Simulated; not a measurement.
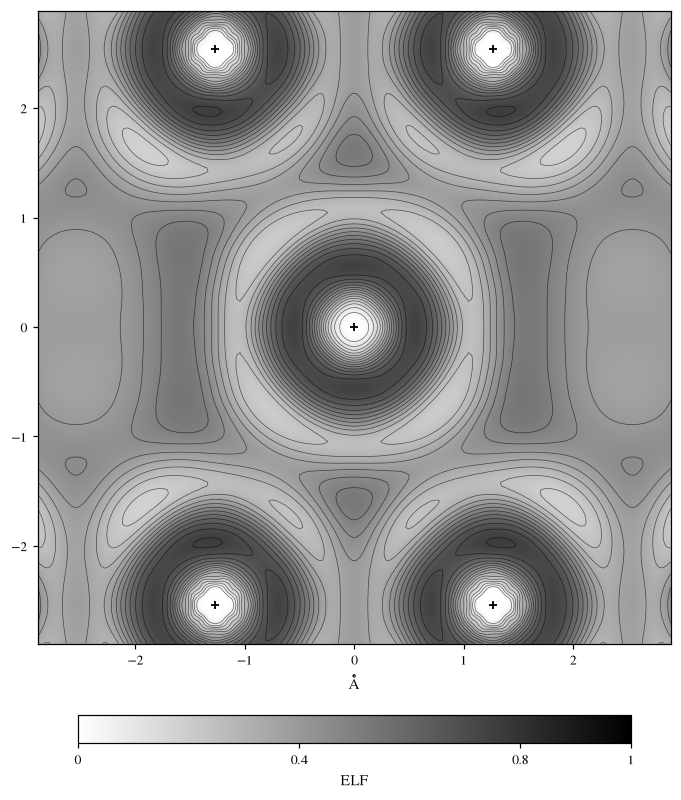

The ELF on a plane through atoms (crosses mark nuclei in the plane).

Method: DFT, PBE, plane-wave PAW, default files, scalar-relativistic, frozen cores.

Candidates:
A. CoSi2, a = 5.37 Å, b = 5.37 Å, c = 5.37 Å, α = 90.00°, β = 90.00°, γ = 90.00°. Space group Fm-3m; the program warned that a starting moment wasn't kept; spin-polarised, but the moments vanished.
B. BaTiO3, a = 5.66 Å, b = 5.66 Å, c = 7.09 Å, α = 90.00°, β = 90.00°, γ = 120.00°. Space group R3m; computed pressure about 3 GPa in this cell; computed without spin polarisation.
C. W, a = 5.08 Å, b = 5.08 Å, c = 5.08 Å, α = 90.00°, β = 90.00°, γ = 90.00°. Space group Pm-3n.

Question: Which candidate gave the map?

Answer: Candidate C: W on the (100) plane of the conventional cell, which holds W. W–W (2.54 Å): the ELF is about 0.40 at the midpoint. W–W (2.84 Å): the ELF is about 0.40 at the midpoint.

Run times: 3 timed runs behind this (inputs of 3 to 8 atoms) took 35 s to 2.1 min of wall time each, on one thread of Intel Xeon at 2.5 GHz (Skylake/Cascade Lake). The hosts were shared, and the program was a development build.
